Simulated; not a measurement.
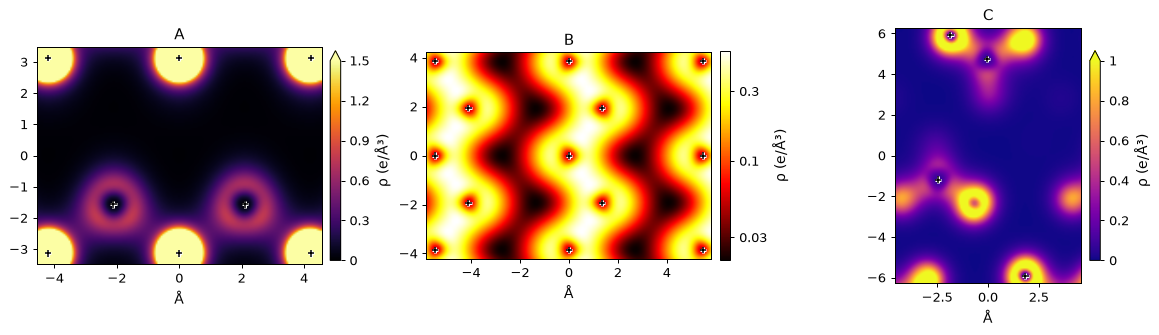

The valence electron density of 3 systems, each on a plane through atoms (crosses mark nuclei in the plane).

Level of theory: DFT PBE, scalar-relativistic, plane waves, PAW.

System 1: SiS$_{2}$, the (111) plane of the conventional cell. Space group Ibam; a structure from a database of computed crystals, not necessarily the ambient phase; started from the database_72 prototype, which need not be the ambient phase.

```
CELL_PARAMETERS angstrom
6.37112 0.00000 0.00000
0.00000 11.10595 0.00000
0.00000 0.00000 5.59243
ATOMIC_POSITIONS crystal
Si 0.00000 0.00000 0.75000
Si 0.50000 0.50000 0.25000
Si 0.00000 0.00000 0.25000
Si 0.50000 0.50000 0.75000
S 0.31857 0.39622 0.50000
S 0.81857 0.89622 0.00000
S 0.18143 0.10378 0.00000
S 0.68143 0.60378 0.50000
S 0.31857 0.60378 0.00000
S 0.81857 0.10378 0.50000
S 0.68143 0.39622 0.00000
S 0.18143 0.89622 0.50000
```

System 2: InP, the (100) plane of the conventional cell. Space group I-4m2; changed on purpose from its base cell (strain +0.0525 x Voigt [0, 0, 1, 0, 0, 0], atoms carried along); computed pressure about −3 GPa in this cell.

```cif
data_structure
_symmetry_space_group_name_H-M 'P 1'
_symmetry_Int_Tables_number 1
_cell_length_a 4.2144
_cell_length_b 4.2144
_cell_length_c 6.2730
_cell_angle_alpha 90.000
_cell_angle_beta 90.000
_cell_angle_gamma 90.000
_cell_volume 111.42
loop_
_atom_site_label
_atom_site_type_symbol
_atom_site_fract_x
_atom_site_fract_y
_atom_site_fract_z
_atom_site_occupancy
In1 In 0.00000 0.00000 0.00000 1
In2 In 0.50000 0.50000 0.50000 1
P1 P 0.00000 0.50000 0.25000 1
P2 P 0.50000 0.00000 0.75000 1
```

System 3: Si, the (110) plane of the conventional cell. Space group Fd-3m; a structure from a database of computed crystals, not necessarily the ambient phase.

```xyz
8
Lattice="5.4701 0.0000 0.0000 0.0000 5.4701 0.0000 0.0000 0.0000 5.4701" Properties=species:S:1:pos:R:3 pbc="T T T"
Si    1.3675    1.3675    1.3675
Si    4.1026    4.1026    1.3675
Si    4.1026    1.3675    4.1026
Si    1.3675    4.1026    4.1026
Si    0.0000    0.0000    0.0000
Si    2.7350    2.7350    0.0000
Si    2.7350    0.0000    2.7350
Si    0.0000    2.7350    2.7350
```

Match each panel to its system.

Panel A is system 2, InP: the plane holds In and P. In–P (2.63 Å): ρ at the midpoint is about 0.4 e/Å³. Panel B is system 3, Si: the plane holds Si. Si–Si (2.37 Å): ρ is about 0.56 e/Å³ halfway. Panel C is system 1, SiS$_{2}$: the plane holds Si and S. Si–S (2.15 Å): the density is about 0.81 e/Å³ at the midpoint.

Wall times: PBE single point (2 atoms), 4.9 s on one thread; PBE cell relaxation (2 runs, 2 to 6 atoms), 2.1 to 64 s each on 1 to 4 threads. They ran on Arm Neoverse N1 or Intel Xeon 6975P-C (Granite Rapids). Launch command of the longest: `dft run input.yaml --threads 1 --pin off --max-ram 2560MiB --backend cpu --events-out ev --progress --plain --runs-dir out`. Each time covers all that its run computed. The hosts were shared, and the program was a development build.
